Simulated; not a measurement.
Single-point calculation of LaIn12Ga11N24 (part 2 of 2)

Continued. System: LaIn12Ga11N24 (defect cell, 48 atoms in the cell). Method: DFT PBE, scalar-relativistic, plane waves, PAW, spin-polarised; cutoff 420 eV, 2×2×2 k-mesh, Gaussian smearing of 0.05 eV, collinear spins. The structure derives from a Materials Project entry.

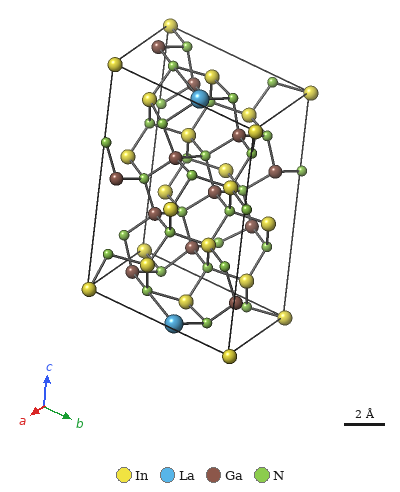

Fig. 1: The input geometry (ball-and-stick view of the cell of the calculation, seen slightly off an axis). An atom can appear more than once, as a periodic image.

What the program printed, continued:
```
  k-point 1 ↑: bands = ["-20.9238", "-6.1456", "-5.9880", "-5.9486", "-5.4748", "-5.4562", "-5.4364", "-5.4327", "-5.4226", "-5.4067", "-5.4032", "-5.3740", "-5.3642", "-5.3632", "-5.3536", "-5.2561", "-5.2457", "-5.1675", "-5.1431", "-5.1318", "-5.1259", "-5.0370", "-5.0186", "-5.0047", "-4.9048", "-4.3033", "-4.2637", "-4.2555", "-4.0549", "-4.0544", "-4.0385", "-4.0371", "-4.0276", "-3.9914", "-3.9779", "-3.9773", "-3.9739", "-3.9668", "-3.9626", "-3.9622",
      "-3.9555", "-3.9535", "-3.9427", "-3.9420", "-3.9371", "-3.9326", "-3.9199", "-3.9170", "-3.9115", "-3.9109", "-3.9039", "-3.9019", "-3.8981", "-3.8969", "-3.8908", "-3.8901", "-3.8830", "-3.8825", "-3.8669", "-3.8603", "-3.8566", "-3.8518", "-3.8502", "-3.8481", "-3.8371", "-3.8301", "-3.8279", "-3.8246", "-3.8241", "-3.7639", "-3.7631", "-3.7559", "-3.7517", "-3.7389", "-3.7225", "-3.6951", "-3.6820", "-3.6750", "-3.6603", "-3.6553",
      "-3.6480", "-3.6377", "-3.6232", "-3.6117", "-3.6061", "-3.5962", "-3.5898", "-3.5828", "-3.5793", "-3.5623", "-3.5622", "-3.5608", "-3.5527", "-3.5450", "-3.5362", "-3.5326", "-3.5304", "-3.5279", "-3.5216", "-3.5204", "-3.5057", "-3.5005", "-3.5001", "-3.4915", "-3.4904", "-3.4743", "-3.4647", "-3.4219", "-3.4012", "-3.3946", "-3.3889", "-3.3859", "-3.3740", "-3.3675", "-3.3585", "-3.3485", "-3.3430", "-3.3351", "-3.3304", "-3.3246",
      "-3.3167", "-2.8920", "-2.8800", "-2.5879", "-2.4763", "-2.4664", "-2.4237", "-2.4198", "-2.3769", "-2.1468", "-2.1249", "-1.9756", "-1.9311", "-1.9187", "-1.8932", "-1.8548", "-1.8361", "-1.7453", "-1.6136", "-1.4230", "-1.2668", "-1.2193", "-1.1782", "3.4058", "3.7060", "3.7534", "3.8011", "3.8631", "3.9542", "4.0378", "4.0455", "4.1380", "4.5214", "4.5610", "4.6032", "4.6543", "4.6921", "4.8703", "4.9392", "4.9687",
      "5.0364", "5.2018", "5.4826", "5.6042", "5.7426", "5.7972", "5.9656", "6.0761", "6.1045", "6.2436", "6.5720", "6.6058", "6.8631", "7.1350", "7.2081", "7.2338", "7.2806", "7.3494", "7.3957", "7.4136", "7.4864", "7.5261", "7.5647", "7.6085", "7.6458", "7.7118", "7.7465", "7.7900", "7.7939", "7.8170", "7.8293", "7.8739", "7.8864", "7.9218", "7.9351", "7.9613", "7.9864", "8.0195", "8.0726", "8.1343",
      "8.2003", "8.2030", "8.2516", "8.2595", "8.3351", "8.6504", "8.6894", "8.7497", "8.9387", "8.9865", "9.0796", "9.2188", "9.2788", "9.3657", "9.4655", "11.3423", "11.4341", "12.9682", "13.0767", "13.0854", "13.1883", "13.2077", "13.3494", "13.4808", "13.5320", "13.6623", "13.6647", "13.7597", "13.8194", "13.8685", "13.9800", "13.9877", "14.0564"]
  k-point 2 ↑: bands = ["-20.9237", "-6.1543", "-5.9763", "-5.9582", "-5.4613", "-5.4528", "-5.4254", "-5.4187", "-5.4090", "-5.4044", "-5.4043", "-5.3975", "-5.3766", "-5.3656", "-5.3398", "-5.2430", "-5.2280", "-5.1763", "-5.1667", "-5.1313", "-5.1249", "-5.0450", "-5.0200", "-5.0142", "-4.8921", "-4.2964", "-4.2685", "-4.2494", "-4.0535", "-4.0500", "-4.0433", "-4.0348", "-4.0219", "-3.9839", "-3.9792", "-3.9769", "-3.9706", "-3.9622", "-3.9602", "-3.9594",
      "-3.9556", "-3.9520", "-3.9461", "-3.9425", "-3.9409", "-3.9341", "-3.9175", "-3.9095", "-3.9055", "-3.9043", "-3.8996", "-3.8963", "-3.8947", "-3.8931", "-3.8906", "-3.8851", "-3.8767", "-3.8702", "-3.8597", "-3.8586", "-3.8557", "-3.8526", "-3.8506", "-3.8414", "-3.8387", "-3.8338", "-3.8255", "-3.8139", "-3.7952", "-3.7636", "-3.7620", "-3.7601", "-3.7559", "-3.7512", "-3.7201", "-3.6949", "-3.6707", "-3.6653", "-3.6489", "-3.6467",
      "-3.6347", "-3.6214", "-3.6074", "-3.6008", "-3.5958", "-3.5920", "-3.5876", "-3.5801", "-3.5743", "-3.5673", "-3.5642", "-3.5574", "-3.5547", "-3.5512", "-3.5450", "-3.5390", "-3.5378", "-3.5340", "-3.5239", "-3.5216", "-3.5100", "-3.5072", "-3.5037", "-3.4999", "-3.4942", "-3.4809", "-3.4680", "-3.4210", "-3.4010", "-3.3914", "-3.3863", "-3.3774", "-3.3716", "-3.3656", "-3.3608", "-3.3514", "-3.3419", "-3.3388", "-3.3339", "-3.3241",
      "-3.3185", "-3.1628", "-3.1433", "-2.6140", "-2.5256", "-2.5136", "-2.5021", "-2.3711", "-2.3047", "-2.1752", "-2.1467", "-2.0203", "-1.9812", "-1.9445", "-1.7589", "-1.6513", "-1.6291", "-1.5357", "-1.4881", "-1.4499", "-1.3734", "-1.3215", "-1.1075", "3.5815", "3.7161", "3.7292", "3.8020", "3.8191", "3.8992", "3.9415", "4.1817", "4.2259", "4.2709", "4.3390", "4.5246", "4.5392", "4.8035", "4.8218", "4.8843", "4.9351",
      "4.9747", "5.0494", "5.6768", "5.8282", "5.9552", "5.9885", "6.1873", "6.3244", "6.4223", "6.4565", "6.5499", "6.5829", "6.7563", "6.8010", "6.8523", "6.9284", "6.9560", "7.0281", "7.0398", "7.0832", "7.0925", "7.2453", "7.3787", "7.4560", "7.5181", "7.5525", "7.5768", "7.7089", "7.7844", "7.8354", "7.8877", "8.0147", "8.0976", "8.1156", "8.1630", "8.1989", "8.2204", "8.2332", "8.2543", "8.3372",
      "8.3911", "8.4571", "8.4738", "8.4973", "8.6064", "8.6776", "8.8131", "8.8593", "8.9133", "8.9765", "9.0271", "9.1083", "9.1685", "9.2526", "9.3329", "11.9732", "12.0402", "12.2630", "12.5594", "12.7551", "12.7591", "13.0791", "13.1640", "13.4947", "13.6004", "13.6624", "13.7236", "13.7936", "13.8544", "13.9312", "14.0039", "14.0524", "14.0639"]
  k-point 7 ↓: bands = ["-20.9237", "-6.1534", "-5.9754", "-5.9653", "-5.4701", "-5.4468", "-5.4442", "-5.4199", "-5.4047", "-5.4019", "-5.3943", "-5.3928", "-5.3919", "-5.3478", "-5.3364", "-5.2391", "-5.2250", "-5.1759", "-5.1615", "-5.1595", "-5.1209", "-5.0366", "-5.0112", "-4.9998", "-4.9033", "-4.2991", "-4.2647", "-4.2497", "-4.0533", "-4.0527", "-4.0417", "-4.0334", "-4.0171", "-3.9871", "-3.9857", "-3.9804", "-3.9682", "-3.9592", "-3.9541", "-3.9528",
      "-3.9463", "-3.9433", "-3.9386", "-3.9379", "-3.9355", "-3.9291", "-3.9159", "-3.9090", "-3.9083", "-3.9064", "-3.9050", "-3.9020", "-3.9015", "-3.8977", "-3.8966", "-3.8886", "-3.8749", "-3.8716", "-3.8586", "-3.8579", "-3.8545", "-3.8539", "-3.8520", "-3.8482", "-3.8409", "-3.8404", "-3.8178", "-3.7745", "-3.7644", "-3.7642", "-3.7634", "-3.7428", "-3.7361", "-3.7252", "-3.7159", "-3.7125", "-3.6991", "-3.6974", "-3.6922", "-3.6357",
      "-3.6338", "-3.6250", "-3.6221", "-3.6066", "-3.6060", "-3.5979", "-3.5906", "-3.5785", "-3.5754", "-3.5724", "-3.5599", "-3.5490", "-3.5450", "-3.5424", "-3.5289", "-3.5254", "-3.5178", "-3.5065", "-3.5064", "-3.4996", "-3.4942", "-3.4842", "-3.4815", "-3.4717", "-3.4708", "-3.4656", "-3.4383", "-3.4339", "-3.4245", "-3.4093", "-3.4047", "-3.3935", "-3.3810", "-3.3714", "-3.3714", "-3.3685", "-3.3484", "-3.2960", "-3.2848", "-3.2762",
      "-3.1629", "-3.1217", "-3.1124", "-3.0210", "-2.9997", "-2.7120", "-2.6099", "-2.3742", "-2.2771", "-2.1606", "-2.1272", "-2.1098", "-1.8526", "-1.8279", "-1.6224", "-1.5769", "-1.5628", "-1.5017", "-1.4412", "-1.3497", "-1.3482", "-1.2745", "-1.0462", "3.4143", "3.5418", "3.6392", "3.6951", "3.9383", "3.9576", "4.0038", "4.0075", "4.1552", "4.3704", "4.3707", "4.5310", "4.6177", "4.8270", "4.8957", "5.3285", "5.3773",
      "5.5347", "5.6110", "5.6184", "5.6805", "5.6985", "5.7595", "5.9069", "6.0139", "6.0733", "6.1749", "6.1826", "6.2688", "6.3331", "6.4401", "6.5011", "6.5150", "7.0357", "7.0759", "7.1654", "7.2111", "7.2658", "7.3537", "7.3837", "7.4891", "7.5032", "7.5583", "7.5707", "7.7609", "7.7888", "7.8709", "8.0168", "8.0332", "8.0723", "8.1364", "8.2214", "8.2263", "8.3189", "8.4075", "8.4417", "8.4841",
      "8.6000", "8.6572", "8.6714", "8.6910", "8.7130", "8.7264", "8.7494", "8.7615", "8.7921", "8.7944", "8.9771", "9.0476", "9.1493", "9.4154", "9.4308", "12.2201", "12.6623", "12.7096", "12.8034", "12.8321", "12.9082", "13.1071", "13.2953", "13.3453", "13.4569", "13.4891", "13.7178", "13.8184", "13.8978", "13.9402", "13.9882", "14.0334", "14.0546"]
--- Löwdin populations: 48 sites ---
  site symbol       q [e]    m [muB]
     0     In     12.0996     0.0000
     1     In     12.1102     0.0000
     2     In     12.1024     0.0000
     3     In     12.0984     0.0000
     4     In     12.0838    -0.0000
     5     In     12.0945    -0.0000
     6     In     12.0847    -0.0000
     7     In     12.0847    -0.0000
     8     In     12.0838    -0.0000
     9     In     12.0945    -0.0000
    10     In     12.0983     0.0000
    11     In     12.1024     0.0000
    12     La     10.2000     0.0000
    13     Ga     12.2616    -0.0000
    14     Ga     12.2876     0.0000
    15     Ga     12.2905     0.0000
    16     Ga     12.2759    -0.0000
    17     Ga     12.2831     0.0000
    18     Ga     12.2672    -0.0000
    19     Ga     12.2672    -0.0000
    20     Ga     12.2759    -0.0000
    21     Ga     12.2831     0.0000
    22     Ga     12.2904     0.0000
    23     Ga     12.2876     0.0000
    24      N      5.8181     0.0000
    25      N      5.7746    -0.0000
    26      N      5.8303     0.0000
    27      N      5.8311     0.0000
    28      N      5.8286     0.0000
    29      N      5.8362     0.0000
    30      N      5.8303     0.0000
    31      N      5.8303    -0.0000
    32      N      5.8286     0.0000
    33      N      5.8362     0.0000
    34      N      5.8311     0.0000
    35      N      5.8303     0.0000
    36      N      5.7154    -0.0000
    37      N      5.7355     0.0000
    38      N      5.7139    -0.0000
    39      N      5.7389     0.0000
    40      N      5.7355     0.0000
    41      N      5.7313     0.0000
    42      N      5.7364     0.0000
    43      N      5.7363     0.0000
    44      N      5.7355     0.0000
    45      N      5.7313     0.0000
    46      N      5.7389     0.0000
    47      N      5.7139    -0.0000
  spilling = 0.002149 (of n_electrons = 430.000000)
--- Band densities, each state counted as filled ---
  window                                       electrons  max residual (eV)  cut levels
  e_range: [-0.84, -0.23]            5.125000 + 5.125000             2.7e-6           0
  e_range: [0.22, 0.83]              0.125000 + 0.125000             8.7e-7           0
```

The run was set up as follows.

Input:
```yaml
crystal:
  lattice:
    - [-5.098932, 2.94387, -5.551613]
    - [5.098932, -2.94387, -5.551613]
    - [-5.098932, -8.83161, 5.551613]
  atoms:
    - { symbol: In, position: [0.4846030093, 0.4994537833, -0.0002333532] }
    - { symbol: In, position: [0.0067935333, 0.0145552529, -0.0002147511] }
    - { symbol: In, position: [0.6608384378, 0.1557572847, 0.8268839995] }
    - { symbol: In, position: [0.174691599, 0.6731904394, 0.8287211704] }
    - { symbol: In, position: [0.8335035013, 0.8307841367, 0.6660356778] }
    - { symbol: In, position: [0.3353157342, 0.3353058673, 0.6651706086] }
    - { symbol: In, position: [0.0029313061, 0.5009417318, 0.5008367139] }
    - { symbol: In, position: [0.5018278576, -0.0001504408, 0.4986679649] }
    - { symbol: In, position: [0.1672338405, 0.1645148537, 0.3334958768] }
    - { symbol: In, position: [0.6699309916, 0.669911872, 0.334359653] }
    - { symbol: In, position: [0.3457401238, 0.8442050909, 0.1707853796] }
    - { symbol: In, position: [0.8336931728, 0.3286675541, 0.1726293597] }
    - { symbol: La, position: [0.9122928947, 0.5808559368, -0.0002902505] }
    - { symbol: Ga, position: [0.4188909222, 0.0913410135, -0.0002340913] }
    - { symbol: Ga, position: [0.081233579, 0.2420924808, 0.8212644101] }
    - { symbol: Ga, position: [0.5768315995, 0.7577775205, 0.8328775503] }
    - { symbol: Ga, position: [0.2506635788, 0.9195958722, 0.6638220338] }
    - { symbol: Ga, position: [0.750282914, 0.4078963202, 0.6574247557] }
    - { symbol: Ga, position: [0.4209831735, 0.5850425583, 0.5024870586] }
    - { symbol: Ga, position: [0.9182494464, 0.0822991699, 0.4970207207] }
    - { symbol: Ga, position: [0.5865768244, 0.2555314379, 0.335664599] }
    - { symbol: Ga, position: [0.0926034214, 0.7502462731, 0.3420611495] }
    - { symbol: Ga, position: [0.7437448508, 0.9246628022, 0.1666344908] }
    - { symbol: Ga, position: [0.259724071, 0.4206172033, 0.1782585579] }
    - { symbol: "N", position: [0.6005098976, 0.2682313106, -0.000250776] }
    - { symbol: "N", position: [0.1198051326, 0.7864020329, -0.0002399038] }
    - { symbol: "N", position: [0.7628895815, 0.922547603, 0.8342849082] }
    - { symbol: "N", position: [0.2537686658, 0.4258940681, 0.828268712] }
    - { symbol: "N", position: [0.9269229249, 0.5913761096, 0.6667970832] }
    - { symbol: "N", position: [0.4234925131, 0.0936316027, 0.6623506542] }
    - { symbol: "N", position: [0.0932292792, 0.2596036369, 0.4992579176] }
    - { symbol: "N", position: [0.5937511026, 0.7601100686, 0.5002760584] }
    - { symbol: "N", position: [0.2598826438, 0.9243435789, 0.3327005913] }
    - { symbol: "N", position: [0.7608939483, 0.4310454623, 0.3371747885] }
    - { symbol: "N", position: [0.4252893116, 0.5973808148, 0.1712693776] }
    - { symbol: "N", position: [0.9283640933, 0.0880826563, 0.1652648942] }
    - { symbol: "N", position: [0.6574505832, 0.7157868506, -0.0002378313] }
    - { symbol: "N", position: [0.2025349559, 0.2105234484, -0.0002499814] }
    - { symbol: "N", position: [0.8545823403, 0.3277599377, 0.8049477797] }
    - { symbol: "N", position: [0.3646328378, 0.8764615516, 0.8301355632] }
    - { symbol: "N", position: [0.0308998976, 0.0229650414, 0.6602499268] }
    - { symbol: "N", position: [0.5349431527, 0.5323677801, 0.6682645007] }
    - { symbol: "N", position: [0.2037844883, 0.6989773901, 0.5063103989] }
    - { symbol: "N", position: [0.6972147936, 0.192395013, 0.4931696814] }
    - { symbol: "N", position: [0.3704013746, 0.3624794456, 0.3392714141] }
    - { symbol: "N", position: [0.8664489994, 0.8638774266, 0.3312586166] }
    - { symbol: "N", position: [0.5342518621, 0.0460878868, 0.1693681352] }
    - { symbol: "N", position: [0.0493480486, 0.5226030315, 0.1945002126] }
magnetization:
  spin_polarized: true
basis:
  ecutwfc: 420
  fft_grid_basis: typed
kpoints:
  mp_grid: { grid: [2, 2, 2] }
hamiltonian:
  xc: pbe
  pseudopotentials: { kind: paw }
scf:
  occupations: { method: gaussian, width: 0.05 }
  n_extra_bands: 18
output:
  forces: true
  stress: false
  eigenvalues: true
  bader: false
  write_density: false
  volumetric_format: npy
  populations: true
  band_densities: [{ e_range: [-0.84, -0.23] }, { e_range: [0.22, 0.83] }]
  dos:
    e_range: [-30, 8]
    de: 0.02
    method: { smearing: { sigma: 0.03, scheme: gaussian } }
    projected: { site_lists: { Ga: [Ga], In: [In], La: [La], "N": ["N"] } }
checkpoint:
  read: start.run
  write: ck
  compress: false
  write_wavefunctions: false
  write_every: 100000
```

Run as:
```bash
dft run input.yaml --threads 8 --pin off --max-ram 16384MiB --backend cpu --events-out ev --progress --plain --runs-dir out
```

Key numbers:

| quantity | value |
| --- | --- |
| outcome | converged |
| electrons treated | 430 |
| free energy | −124259.3354 eV |
| Fermi energy | 9.842 eV |
| gap on the k-point mesh | 0.47 eV |
| net moment of the cell | 0.00 μB |
| integrated absolute moment | 0.00 μB |
| largest force (length of the vector) | 0.016 eV/Å |
| hardware | 8 threads of Arm Neoverse N1, 98 GiB of memory available, shared host |
| wall time | 7.6 min (CPU time 60 min) |
| peak memory | 7.9 GiB |
